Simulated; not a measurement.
## Two runs on TiAl3

System: TiAl3 (4 atoms in the cell).
Method of run A: DFT PBE, scalar-relativistic, plane waves, PAW, PAW set soft_1, no spin polarisation.

The structure derives from a Materials Project entry. Text and figures count atoms from 1; the logs count them from 0 in places.

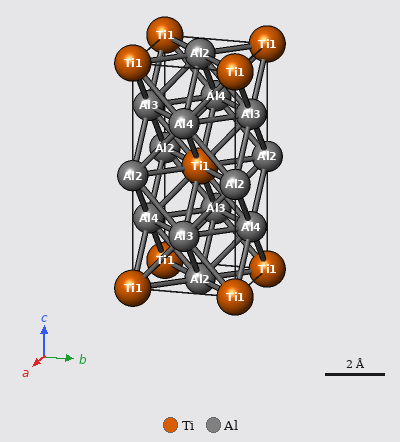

Figure 1. The structure as given in the input (ball-and-stick view of the cell 2 times as large as that of the calculation, set on its symmetry axes, seen slightly off an axis; atoms are numbered from 1 in the order of the input). An atom can appear more than once, as a periodic image. Near neighbours in the periodic cell (some may lie outside the picture): Ti has 12 Al at 2.59 to 2.71 Å; Al has 8 Al at 2.59 to 2.71 Å and 4 Ti at 2.59 to 2.71 Å.

## Input, run A
```yaml
crystal:
  lattice:
    - [-1.8302865966, 1.8302865966, 3.9958816977]
    - [1.8302865966, -1.8302865966, 3.9958816977]
    - [1.8302865966, 1.8302865966, -3.9958816977]
  atoms:
    - { symbol: Ti, position: [0.0, 0.0, 0.0] }
    - { symbol: Al, position: [0.5, 0.5, 0.0] }
    - { symbol: Al, position: [0.75, 0.25, 0.5] }
    - { symbol: Al, position: [0.25, 0.75, 0.5] }
basis:
  ecutwfc: 520.0
kpoints:
  mp_grid: { grid: [16, 16, 16] }
hamiltonian:
  xc: pbe
  pseudopotentials: { kind: paw, paw: { folder: soft_1 } }
scf:
  occupations: { method: gaussian, width: 0.15 }
output:
  forces: true
  stress: true
  eigenvalues: true
```

Command:
```bash
dft run input.yaml --threads 2 --pin off --max-ram 4096MiB --backend cpu --events-out ev --progress --plain --runs-dir out
```

Hardware: 2 threads of Arm Neoverse N1, 98 GiB of memory available, shared host.

## Output, shortened to warnings, some set-up lines, iterations and results (run A)
```
Basis set: ecut = 520 eV, 1435 PW (Γ), exchange–correlation on 72×72×72 points (8 copies of the dense FFT grid, shifted against one another)
Symmetry: 16 space group operations
k-points: 349 of 4096
Initial density: superposition of atomic densities (chi_scale 0.1, normalization cell, long waves kept (reshape's long-wave potential 0.00 eV rms))
[...]
SCF iter   1: F=—  HF=-4113.406169 eV  |F-HF|=—  |Δ(HF+E_count)|=         —  Δρ=3.26e-2  dr2=6.44e-1  ethr=3.10e-3  ⟨swp⟩=5.3  Hψ=27702  notcnv=0
SCF iter   2: F=—  HF=-4113.210155 eV  |F-HF|=—  |Δ(HF+E_count)|=   1.96e-1  Δρ=2.13e-2  dr2=2.98e-1  ethr=3.07e-3  ⟨swp⟩=2.0  Hψ=9397  notcnv=0  defer=4
SCF iter   3: F=—  HF=-4113.045797 eV  |F-HF|=—  |Δ(HF+E_count)|=   1.64e-1  Δρ=2.24e-3  dr2=2.69e-3  ethr=1.42e-3  ⟨swp⟩=2.9  Hψ=8891  notcnv=0  defer=8
SCF iter   4: F=—  HF=-4113.044384 eV  |F-HF|=—  |Δ(HF+E_count)|=   1.41e-3  Δρ=4.98e-4  dr2=1.07e-4  ethr=1.28e-5  ⟨swp⟩=2.6  Hψ=8498  notcnv=0  defer=8
SCF iter   5: F=—  HF=-4113.044346 eV  |F-HF|=—  |Δ(HF+E_count)|=   3.78e-5  Δρ=8.69e-5  dr2=5.79e-6  ethr=5.11e-7  ⟨swp⟩=1.8  Hψ=6941  notcnv=0  defer=8
SCF iter   6: F=—  HF=-4113.044346 eV  |F-HF|=—  |Δ(HF+E_count)|=   6.40e-7  Δρ=2.33e-5  dr2=3.09e-7  ethr=2.76e-8  ⟨swp⟩=2.3  Hψ=6918  notcnv=0  defer=11
SCF iter   7: F=-4113.044346 eV  HF=-4113.044346 eV  |F-HF|=2.71e-9  |Δ(HF+E_count)|=   4.98e-8  Δρ=3.19e-6  dr2=5.43e-9  ethr=4.76e-10  ⟨swp⟩=5.0  Hψ=22675  notcnv=0
SCF 1 converged in 7 iterations: F = -4113.044346 eV  dr2 = 5.43e-9
SCF converged after 7 iterations
Free energy (F): -4113.044346 eV
Harris-Foulkes:  -4113.044346 eV  (|F-HF|=2.71e-9)
Internal energy: -4113.025631 eV  (E = F + TS)
E sigma→0 (E₀):  -4113.034988 eV
Entropy (-TS):   -0.018715 eV (-4.679 meV/atom)
Fermi energy:    11.582263 eV
--- Per-component energies (eV) ---
  E_band       = -110.536974
  E_kinetic    = 363.552429
  E_local      = -1168.133961  (includes V_loc(G=0)·N_el)
  E_nonlocal   = 95.328172
  E_hartree    = 513.708174
  E_xc         = -235.677411
  E_vxc        = -241.436609  (∫ρ·V_xc dr)
  E_paw        = -2453.183207  (= ΣΔE_a)
  E_vpaw       = -187.263346  (= ΣTr[D̂ρ^β])
  E_aug_tail   = -0.000022  (compensation charges beyond the density's cutoff)
  E_ewald      = -1228.619805
  E_smearing   = -0.018715  (= −TS)
  E_closure    = -0.000000  (closes the sum)
  Σ components = -4113.044346   (vs F -4113.044346, Δ=0.00e0)
--- Forces (eV/Å), atoms counted from 1 ---
  atom   1  Ti     0.00000000     0.00000000     0.00000000
  atom   2  Al     0.00000000    -0.00000000     0.00000000
  atom   3  Al    -0.00000000     0.00000000     0.00000000
  atom   4  Al     0.00000000     0.00000000     0.00000000
  max |Σ_I F_I| component: 5.20e-18 eV/Å
--- Stress (GPa, compression-positive) ---
       24.202520       0.000000       0.000000
        0.000000      24.202520      -0.000000
        0.000000       0.000000      29.954406
  P = ⅓ Tr σ = 26.1198 GPa (261.198 kbar)
```

The input of run B differs as follows (lines with − go, lines with + come):
```diff
-    - [-1.8302865966, 1.8302865966, 3.9958816977]
-    - [1.8302865966, -1.8302865966, 3.9958816977]
-    - [1.8302865966, 1.8302865966, -3.9958816977]
+    - [-1.8886247948, 1.8886247948, 4.467541952]
+    - [1.8886247948, -1.8886247948, 4.467541952]
+    - [1.8886247948, 1.8886247948, -4.467541952]
```

How does run B compare with run A?

With the same functional and potentials, run B lies 165.6 meV per atom lower. The pressure goes from 26.12 to 0.46 GPa. The volume per atom goes from 13.39 to 15.94 Å³. The number of SCF iterations is the same. The plane waves at Γ go from 1435 to 1677.

## Output, shortened to warnings, some set-up lines, iterations and results (run B)
```
Basis set: ecut = 520 eV, 1677 PW (Γ), exchange–correlation on 80×80×80 points (8 copies of the dense FFT grid, shifted against one another)
Symmetry: 16 space group operations
k-points: 349 of 4096
Initial density: superposition of atomic densities (chi_scale 0.1, normalization cell, long waves kept (reshape's long-wave potential 0.00 eV rms))
[...]
SCF iter   1: F=—  HF=-4113.989514 eV  |F-HF|=—  |Δ(HF+E_count)|=         —  Δρ=2.87e-2  dr2=6.67e-1  ethr=3.10e-3  ⟨swp⟩=5.1  Hψ=26747  notcnv=0
SCF iter   2: F=—  HF=-4113.842419 eV  |F-HF|=—  |Δ(HF+E_count)|=   1.47e-1  Δρ=1.83e-2  dr2=2.98e-1  ethr=3.10e-3  ⟨swp⟩=2.0  Hψ=9448  notcnv=0  defer=8
SCF iter   3: F=—  HF=-4113.707470 eV  |F-HF|=—  |Δ(HF+E_count)|=   1.35e-1  Δρ=1.81e-3  dr2=1.85e-3  ethr=1.42e-3  ⟨swp⟩=2.7  Hψ=8818  notcnv=0  defer=11
SCF iter   4: F=—  HF=-4113.706677 eV  |F-HF|=—  |Δ(HF+E_count)|=   7.92e-4  Δρ=4.60e-4  dr2=1.09e-4  ethr=8.80e-6  ⟨swp⟩=2.4  Hψ=8775  notcnv=0  defer=12
SCF iter   5: F=—  HF=-4113.706648 eV  |F-HF|=—  |Δ(HF+E_count)|=   2.90e-5  Δρ=7.11e-5  dr2=5.39e-6  ethr=5.17e-7  ⟨swp⟩=2.0  Hψ=7447  notcnv=0  defer=12
SCF iter   6: F=—  HF=-4113.706647 eV  |F-HF|=—  |Δ(HF+E_count)|=   9.02e-7  Δρ=1.64e-5  dr2=2.08e-7  ethr=2.57e-8  ⟨swp⟩=2.1  Hψ=6376  notcnv=0  defer=16
SCF iter   7: F=-4113.706647 eV  HF=-4113.706647 eV  |F-HF|=2.43e-9  |Δ(HF+E_count)|=   2.67e-8  Δρ=2.39e-6  dr2=4.22e-9  ethr=4.76e-10  ⟨swp⟩=4.9  Hψ=21664  notcnv=0
SCF 1 converged in 7 iterations: F = -4113.706647 eV  dr2 = 4.22e-9
SCF converged after 7 iterations
Free energy (F): -4113.706647 eV
Harris-Foulkes:  -4113.706647 eV  (|F-HF|=2.43e-9)
Internal energy: -4113.689942 eV  (E = F + TS)
E sigma→0 (E₀):  -4113.698295 eV
Entropy (-TS):   -0.016705 eV (-4.176 meV/atom)
Fermi energy:    9.461871 eV
--- Per-component energies (eV) ---
  E_band       = -155.197999
  E_kinetic    = 350.013442
  E_local      = -1261.451112  (includes V_loc(G=0)·N_el)
  E_nonlocal   = 92.224954
  E_hartree    = 541.464141
  E_xc         = -230.238984
  E_vxc        = -234.306073  (∫ρ·V_xc dr)
  E_paw        = -2451.032442  (= ΣΔE_a)
  E_vpaw       = -184.606531  (= ΣTr[D̂ρ^β])
  E_aug_tail   = -0.000020  (compensation charges beyond the density's cutoff)
  E_ewald      = -1154.669921
  E_smearing   = -0.016705  (= −TS)
  E_closure    = -0.000000  (closes the sum)
  Σ components = -4113.706647   (vs F -4113.706647, Δ=0.00e0)
--- Forces (eV/Å), atoms counted from 1 ---
  atom   1  Ti    -0.00000000     0.00000000     0.00000000
  atom   2  Al    -0.00000000     0.00000000    -0.00000000
  atom   3  Al    -0.00000000    -0.00000000     0.00000000
  atom   4  Al     0.00000000     0.00000000     0.00000000
  max |Σ_I F_I| component: 3.47e-18 eV/Å
--- Stress (GPa, compression-positive) ---
        3.800293       0.000000       0.000000
        0.000000       3.800293       0.000000
        0.000000       0.000000      -6.215487
  P = ⅓ Tr σ = 0.4617 GPa (4.617 kbar)
```

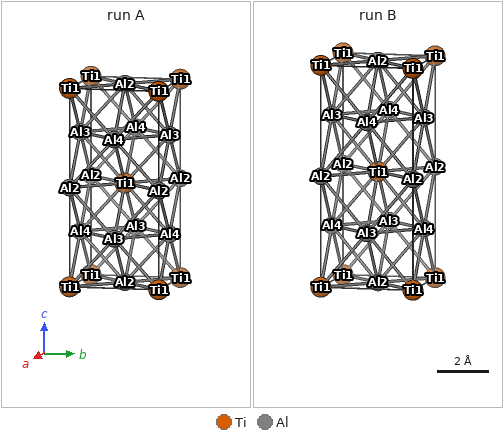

Figure 2. The two input geometries at one scale (ball-and-stick view of the cell 2 times as large as that of the calculation, set on its symmetry axes, seen slightly off an axis). No atom moves by more than 0.005 Å relative to the cell. Cell: a = b 3.661 → 3.777 Å (+3.2 %), c 7.992 → 8.935 Å (+11.8 %). Volume +19.0 %. Among the contacts that change: Ti1–Al3 2.710 → 2.925 Å, Al2–Al3 2.710 → 2.925 Å, Ti1–Al2 2.588 → 2.671 Å, Al3–Al4 2.588 → 2.671 Å.

## The two runs side by side

| quantity | run A | run B |
| --- | --- | --- |
| outcome | converged | converged |
| free energy per atom (eV) | −1028.2611 | −1028.4267 |
| energy per atom, smearing taken to zero (eV) | −1028.2587 | −1028.4246 |
| gap on the mesh (eV) | 0.00 | 0.00 |
| pressure (GPa) | 26.12 | 0.46 |
| volume per atom (Å³) | 13.39 | 15.94 |
| largest force (eV/Å) | 0.000 | 0.000 |
| SCF iterations | 7 | 7 |
| irreducible k-points | 349 | 349 |
| plane waves at Γ | 1435 | 1677 |
| wall time (shared host) | 23 s | 27 s |

For run A: The cell is under a pressure of 26 GPa at this level, so it is not at its volume of zero pressure.
